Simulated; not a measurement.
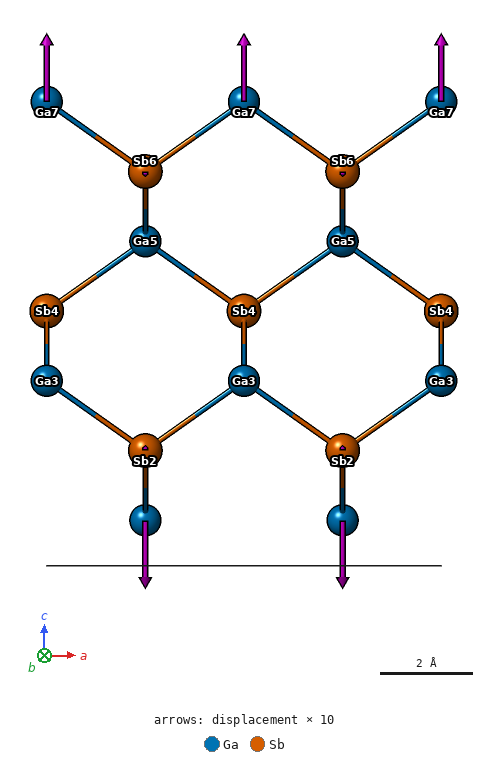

A (1 0 0) slab of GaSb as cut from the relaxed bulk. The purple arrows show how the atoms are displaced, magnified 10 times. A ball-and-stick model of the 2 × 1 repeat of the cell, outlined in the plane, without the vacuum, seen along the b axis.

Method: DFT PBEsol, scalar-relativistic, plane waves, PAW. Settings: plane-wave cutoff 420 eV; occupations gaussian; smearing width 0.1 eV; no spin polarisation. The k-mesh is chosen for each cell (8×8×11, 8×8×1).

> What was done to the structure, and with what result?

The atoms of the slab are relaxed at the bulk's in-plane cell. The slab isn't stoichiometric; relaxing it gains 0.047 J/m². The top spacing, between the Ga and Sb planes, goes from 1.53 to 1.69 Å (+10.8 %), the bottom one (Ga to Sb) from 1.53 to 1.69 Å (+10.8 %). The cell stays as it was. The largest moves relative to the structure's centre, 0.15 Å, are those of Ga atoms. Largest moves by element: Ga 0.15 Å, Sb 0.01 Å. Some distances before and after: Ga–Sb 2.646 → 2.641 to 2.744 Å.

Wall times, where recorded: PBEsol single point (2 runs, 2 to 7 atoms), 15 to 47 s each; PBEsol relaxation (7 atoms), 3.3 min. They ran on one thread of Intel Xeon Platinum 8488C (Sapphire Rapids). This isn't a like-for-like benchmark. The hosts were shared, so the times are rough. The program was a development build.
